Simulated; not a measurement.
The coordinates of a crystal:

```cif
data_structure
_symmetry_space_group_name_H-M 'F m -3 m'
_symmetry_Int_Tables_number 225
_cell_length_a 7.9588
_cell_length_b 7.9588
_cell_length_c 7.9588
_cell_angle_alpha 90.000
_cell_angle_beta 90.000
_cell_angle_gamma 90.000
_cell_volume 504.13
loop_
_atom_site_label
_atom_site_type_symbol
_atom_site_symmetry_multiplicity
_atom_site_Wyckoff_symbol
_atom_site_fract_x
_atom_site_fract_y
_atom_site_fract_z
_atom_site_occupancy
Mg1 Mg 4 b 0.50000 0.00000 0.00000 1
Zr1 Zr 4 a 0.00000 0.00000 0.00000 1
F1 F 24 e 0.25249 0.00000 0.00000 1
```

Question: What crystal do these data define?

Answer: Formula: MgZrF6. The lattice is face-centred cubic and the space group Fm-3m (No. 225). Atoms per cell: 32 (4 Mg, 4 Zr, 24 F). Mg is linked to six F in an octahedral arrangement at 1.97 Å. Zr is surrounded by six F in an octahedral arrangement at 2.01 Å. Around each F lies one Mg and one Zr in a linear arrangement (1.97 Å to Mg, 2.01 Å to Zr). The bonds build a three-dimensional framework.

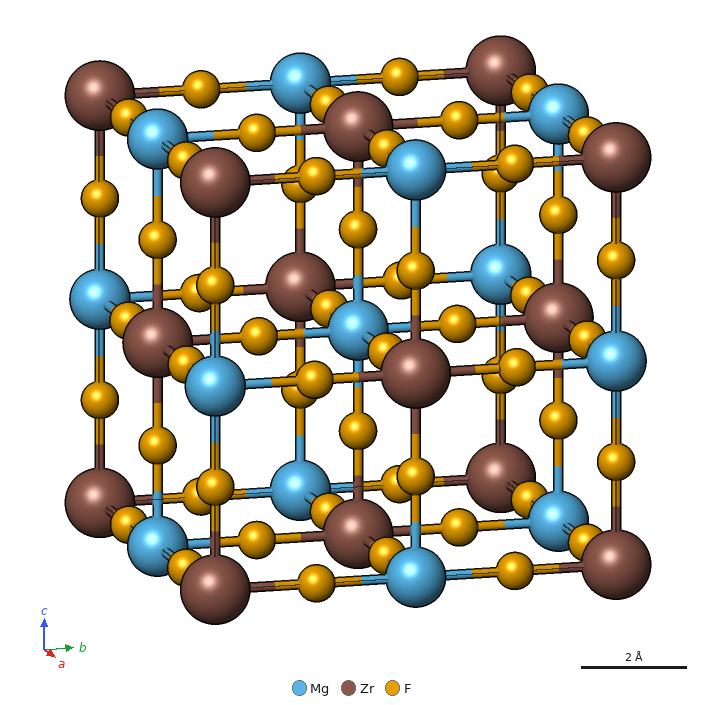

The crystal in a ball-and-stick representation, seen slightly off an axis. Thin lines show the conventional unit cell, with boundary atoms drawn in all their periodic places. Colours: magnesium blue, zirconium brown, fluorine orange.

It goes back to a structure listed in the Materials Project. Earlier steps of the study may have refined or changed the cell and positions. It was run through an electronic-structure code as a DFT input.

Timing: the r2SCAN+rVV10 single point behind this (8 atoms in its input) took 13 s of wall time on 4 threads of Intel Xeon at 2.5 GHz (Skylake/Cascade Lake), with a peak memory of 1 GiB. Command: `dft run input.yaml --threads 4 --pin off --max-ram 4608MiB --backend cpu --events-out ev --progress --plain --runs-dir out`. The host was shared with other jobs. The program was a development build.
